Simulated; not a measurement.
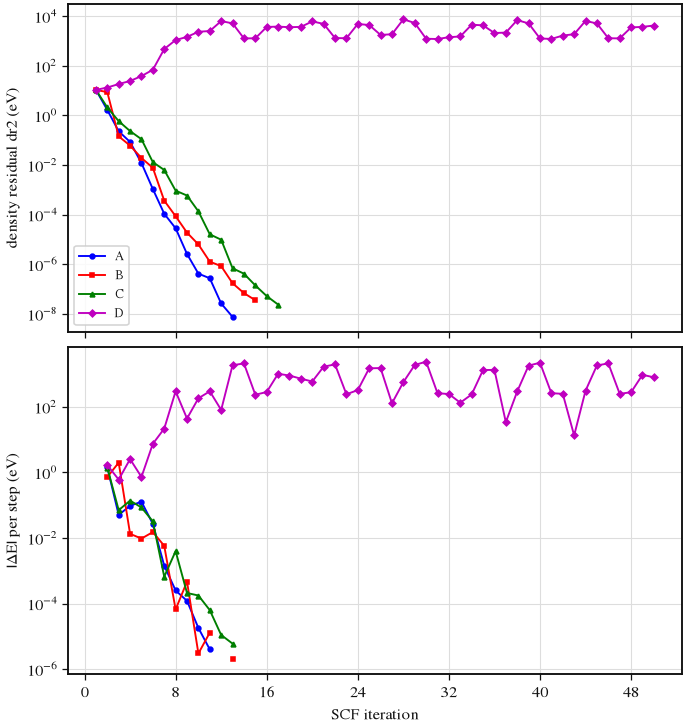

Convergence of one system under several settings.
System: LaMnO3 (R-3c, 10 atoms in the cell).
Method: DFT, PBEsol+U, PAW, plane waves, scalar-relativistic; cutoff 420 eV, 4×4×4 k-mesh, Gaussian smearing of 0.02 eV, collinear spins, U = 3.9 eV on Mn d.
Iteration limit: 50.

A: Broyden, beta 0.3, history 4, no preconditioner
B: Anderson, beta 0.8, backtracking line search
C: Broyden, beta 0.3, preconditioner kerker_dos
D: linear mixing, beta 0.5, no preconditioner

### How did each run end?

Run A converged in 13 iterations. Run B converged in 15 iterations. Run C converged in 17 iterations. Run D stopped unconverged after 50 (divergence).

### Which setting needs the fewest iterations here?

Run A (Broyden, beta 0.3, history 4, no preconditioner), with 13 against 15 for the next.

The converged runs agree in energy within 1 meV per atom.

Cost: 4 timed runs behind this (inputs of 10 atoms; 1 unconverged or failed) lasted 10 s to 2.1 min of wall time each, on 2 threads of Arm Neoverse V2. The hosts were shared, and the program was a development build.
